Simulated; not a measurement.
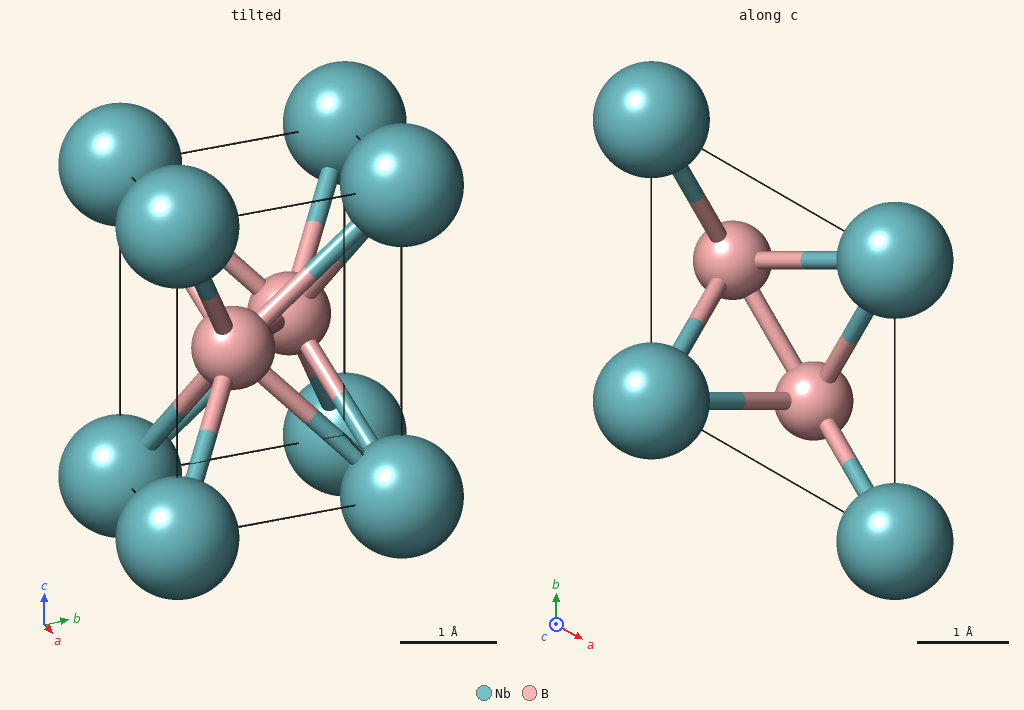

Ball-and-stick drawing of the structure, looking slightly off an axis and along the c axis. The frame is the conventional unit cell; atoms at its boundary are shown with their periodic copies.

NbB₂, AlB₂ type, space group P6/mmm (No. 191), a = 3.109 Å, b = 3.109 Å, c = 3.327 Å, α = 90.00°, β = 90.00°, γ = 120.00°. Starting structure: a structure as deposited in the Crystallography Open Database. Earlier steps of the study may have refined or changed the cell and positions. It was run through an electronic-structure code as a DFT input.

This one geometry was computed with an electronic-structure code (DFT, plane waves, PAW) at four levels of theory: r2SCAN, LDA, PBE and PBE with spin-orbit coupling.

Q: Which level gives the highest pressure at this volume, and what does that say about its equilibrium volume?

A: Highest: PBE (0.0 GPa) and PBE with spin-orbit coupling (0.0 GPa), which points to the largest equilibrium volume. Lowest, with the smallest volume: LDA (-11.0 GPa). Levels within 0.5 GPa of each other can't be told apart.

Q: How does the band gap change with the level of theory?

A: All levels give a metal.

Q: Collect the results in a table.

A:
| level | cutoff (eV) | k-mesh of the run's cell | gap (eV) | pressure (GPa) |
| --- | --- | --- | --- | --- |
| r2SCAN | 500 | 18×18×14 | metal | -1.6 |
| LDA | 420 | 18×18×14 | metal | -11.0 |
| PBE | 420 | 18×18×14 | metal | 0.0 |
| PBE with spin-orbit coupling | 420 | 18×18×14 | metal | 0.0 |

Gaps are taken on the k-mesh, the band path or extra points of each run.

Wall time of the runs with 3 atoms in the input: PBE single point, 85 s; LDA single point, 98 s; r2SCAN single point, 2.1 min; PBE single point with spin-orbit coupling, 2.3 min. They ran on one thread of Intel Xeon at 2.5 GHz (Skylake/Cascade Lake). Launch command: `dft run input.yaml --threads 1 --pin off --max-ram 2560MiB --backend cpu --events-out ev --progress --plain --runs-dir out`. The times give a sense of scale, and aren't a controlled comparison. The hosts were shared, and the program was a development build.
